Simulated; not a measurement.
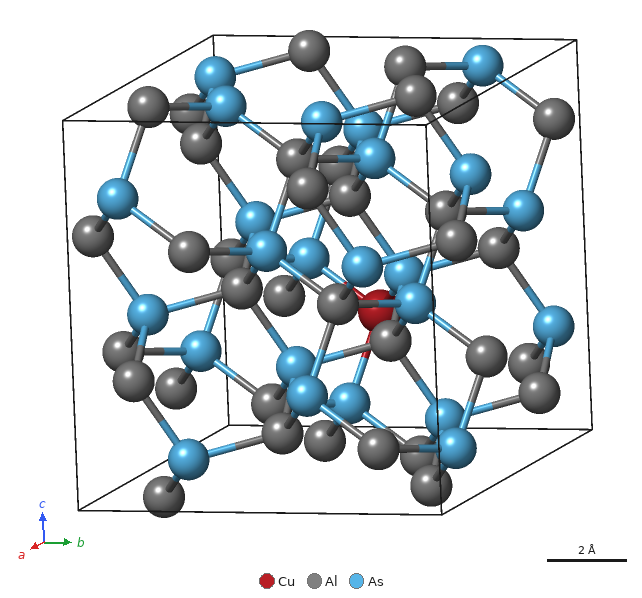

View slightly off an axis, drawn as a ball-and-stick model. Lines trace the edges of the simulation cell.

- The material is Al$_{23}$CuAs$_{24}$.
- The lattice is rhombohedral (trigonal R) and the space group R3 (No. 146).
- One cell contains 23 Al, 1 Cu, 24 As, 48 atoms in all.
- Each Cu has four As in a tetrahedral arrangement at about 2.5 Å. The Al atoms are each bonded to four As in a tetrahedral arrangement at about 2.5 Å.
- Within bonding distance, the neighbour counts come to As 4.
- The bonds build a three-dimensional framework.

Origin of the cell: a structure listed in the Materials Project, repeated into a supercell with a point defect put in. Earlier steps of the study may have refined or changed the cell and positions. It was set up as input for a calculation with the program.
